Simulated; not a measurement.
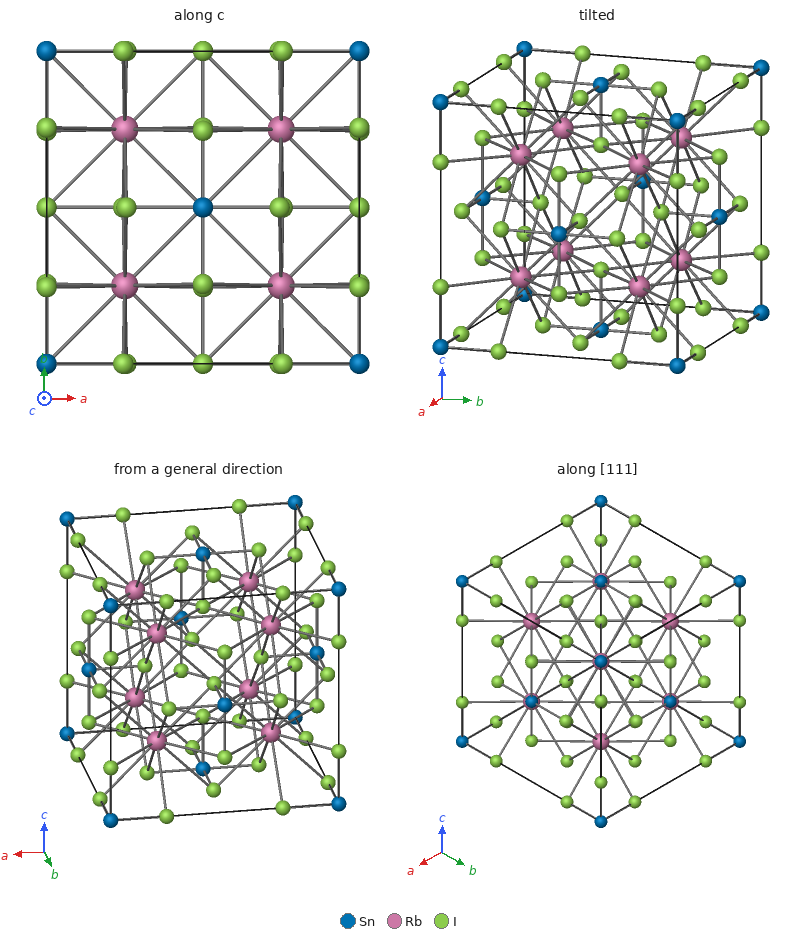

The crystal in a ball-and-stick representation, seen along the c axis, slightly off an axis, from a general direction and along [111]. The conventional unit cell is drawn as a box.

Cell constants: a = 11.735 Å, b = 11.735 Å, c = 11.735 Å, α = 90.00°, β = 90.00°, γ = 90.00°.

Counted as bonded: I–Rb up to 4.67 Å, I–Sn up to 3.61 Å (cut-off distances).

The composition is Rb2SnI6.

Which Bravais lattice does it have?

Answer. Face-centred cubic.

Describe the coordination of Rb.

Answer. Each Rb has twelve I in a cuboctahedral arrangement at about 4.1 Å.

In how many dimensions do the bonds extend?

Answer. With all bonds counted the structure is a three-dimensional framework. Leaving out the bonds to Rb, what remains is separate SnI6 groups.

Provenance: a structure as deposited in the Crystallography Open Database, scaled to 103.5 % of the listed volume; not relaxed. It went into a calculation with the program.

Time and hardware: the run behind this (9 atoms in its input) took 1.9 min (wall time) on one thread (processor not recorded). The program was a development build.
